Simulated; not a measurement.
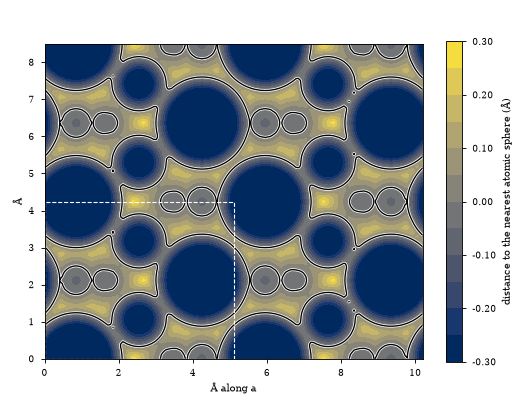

Map of the distance to the nearest atomic sphere in Fe2B in space group I4/mcm, computed on the section y = 0.420 (parallel to a and c; the dashed line is one cell). The black line marks the spheres' surfaces; positive values are empty space; unlabelled circles belong to atoms above or below the section.

Atoms are hard spheres with covalent radii (Cordero): Fe 1.32 Å, B 0.84 Å.

The cell is taken from the end point of a relaxation in a fixed cell with DFT PBE, scalar-relativistic, plane waves, PAW.

```cif
data_structure
_symmetry_space_group_name_H-M 'I4/mcm'
_symmetry_Int_Tables_number 140
_cell_length_a 5.0990
_cell_length_b 5.0990
_cell_length_c 4.2400
_cell_angle_alpha 90.000
_cell_angle_beta 90.000
_cell_angle_gamma 90.000
_cell_volume 110.24
loop_
_atom_site_label
_atom_site_type_symbol
_atom_site_symmetry_multiplicity
_atom_site_Wyckoff_symbol
_atom_site_fract_x
_atom_site_fract_y
_atom_site_fract_z
_atom_site_occupancy
Fe1 Fe 8 h 0.66700 0.16700 0.00000 1
B1 B 4 a 0.00000 0.00000 0.75000 1
```

Q: Where is the largest hole in this section, and how large is it?

A: At 0.527, 0.420, 0.500 (fractional), where the distance reaches 0.30 Å; it is enclosed by 2 Fe + 2 B in a distorted tetrahedral arrangement. It is the largest hole of the crystal.

Q: How much of the crystal lies outside the spheres?

A: About 22 % of the cell's volume, and 32 % of this section's area.

Q: What can pass through?

A: The largest sphere that fits anywhere has a diameter of 0.61 Å; the largest that can travel through the crystal, about 0.4 Å.

Timing: the PBE relaxation behind this (6 atoms in its input) needed 50 s of wall time on 2 threads of Arm Neoverse V2, with a peak memory of 0.82 GiB. Command: `dft run input.yaml --threads 2 --pin off --max-ram 5120MiB --backend cpu --events-out ev --progress --plain --runs-dir out`. The host was shared with other jobs. The program was a development build.
